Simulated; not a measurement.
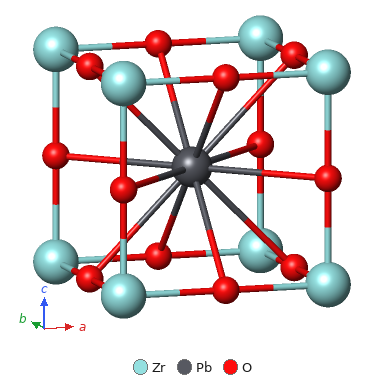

System: ZrPbO₃, space group Pm-3m (No. 221). The picture shows the cell.

The given structure:
```yaml
crystal:
  lattice:
    - [4.15955, 0.00000, 0.00000]
    - [0.00000, 4.15955, 0.00000]
    - [0.00000, 0.00000, 4.15955]
  atoms:
    - { symbol: Zr, position: [0.00000, 0.00000, 0.00000] }
    - { symbol: Pb, position: [0.50000, 0.50000, 0.50000] }
    - { symbol: O, position: [0.50000, 0.00000, 0.00000] }
    - { symbol: O, position: [0.00000, 0.00000, 0.50000] }
    - { symbol: O, position: [0.00000, 0.50000, 0.00000] }
```

Calculation: biaxial strain in the xy plane and strain along z of a crystal, fractional coordinates fixed, by plane-wave density functional theory with PAW datasets, free energies less that of the undisturbed cell. Level: r2SCAN, no spin polarisation.

wave cutoff 500 eV; k mesh 6×6×6; occupations Gaussian; smearing width 0.05 eV; k shift (0, 0, 0) (mesh steps); start relaxed.

Describe the result: the map of the energy change over strain zz and strain xx = yy. The grid: strain zz −0.03, −0.015, 0, 0.015, 0.03 ; strain xx = yy −0.03, −0.015, 0, 0.015, 0.03.

At the origin the energy is lower than all eight neighbouring grid points, so a minimum lies at or close to the given structure. The energy change is least, 0.00 meV/atom, at strain zz of 0 and strain xx = yy of 0, and largest, 68.69 meV/atom, at strain zz of −0.03 and strain xx = yy of −0.03. Near the origin the softest direction lies along strain zz, turned by about 18° so that strain xx = yy takes the opposite sign; the curvature across the valley is 3.4 times that along it.

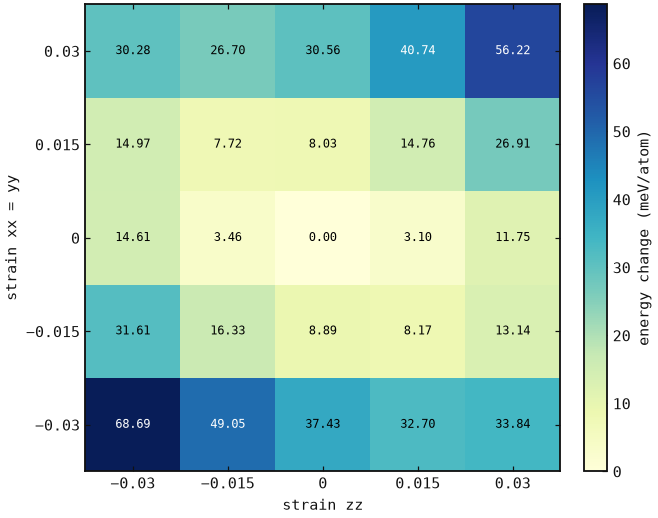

Run times: 25 of the runs behind this (r2SCAN single point; inputs of 5 atoms) took 1.8 to 5.2 s of wall time each (median 3.4 s), on 1 to 2 threads of AMD EPYC 9R45 (Zen 5) or virtual AMD Turin (Zen 5). Launch command of the longest: `dft run input.yaml --threads 2 --pin off --max-ram 5120MiB --backend cpu --events-out ev --progress --plain --runs-dir out`. The hosts were shared, and the program was a development build.
